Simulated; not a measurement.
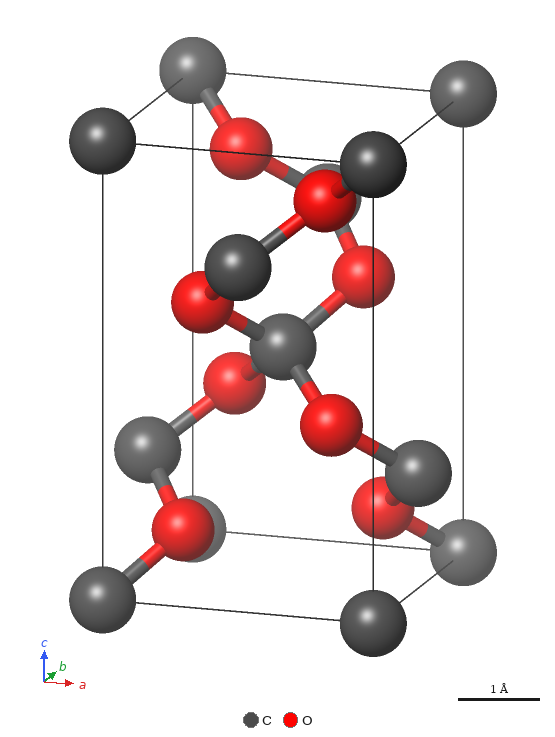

Ball-and-stick drawing of the structure, looking slightly off an axis. Lines trace the edges of the conventional unit cell. Cell: a = 3.55 Å, b = 3.55 Å, c = 5.92 Å, α = 90.00°, β = 90.00°, γ = 90.00°.

This is a measured structure from the Crystallography Open Database, not relaxed. The program was used for an electronic-structure calculation on it.

What can be read from this drawing?

Answer. Its composition is CO2. The atoms follow space group I-42d (No. 122); the Bravais lattice is body-centred tetragonal. It has 12 atoms to the cell (4 C, 8 O). The coordination shell of C holds four O in a distorted tetrahedral arrangement at about 1.4 Å. O bonds to two C in a bent arrangement at about 1.4 Å. The bonds build a three-dimensional framework.

Method used: DFT, PAW plane waves, PBEsol, spin-orbit. It ran with E_cut = 420 eV, k-points about 0.36 Å⁻¹ apart, Fermi-Dirac smearing of 0.037 eV, no moments seeded, so the run stays non-magnetic, spinor wavefunctions.

Is the electronic structure metallic or gapped?

Answer. An insulator at this level, with a gap of 6.95 eV on the k-mesh.

How are the electrons shared out in a Bader analysis?

Answer. C +2.06 e; O -1.03 e.

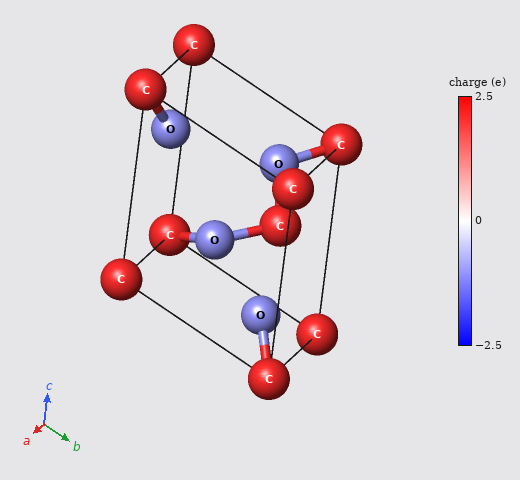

The atoms coloured by those charges. The run's cell of 6 atoms is drawn in a reduced setting, so axes and origin can differ from the first picture.

Is the structure relaxed at this level of theory?

Answer. No. The largest force is 1.52 eV/Å, on O. The pressure is 29.0 GPa, so the cell would expand.

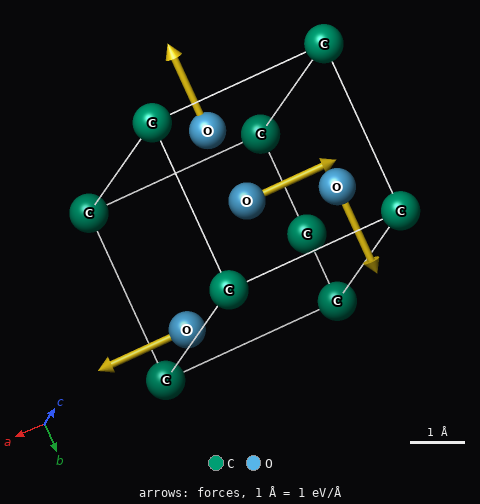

The forces as arrows. The run's cell of 6 atoms is drawn in a reduced setting, so axes and origin can differ from the first picture.

Time and hardware: the run behind this (6 atoms in its input) took 32 s of wall time on 2 threads (processor not recorded). The program was a development build.
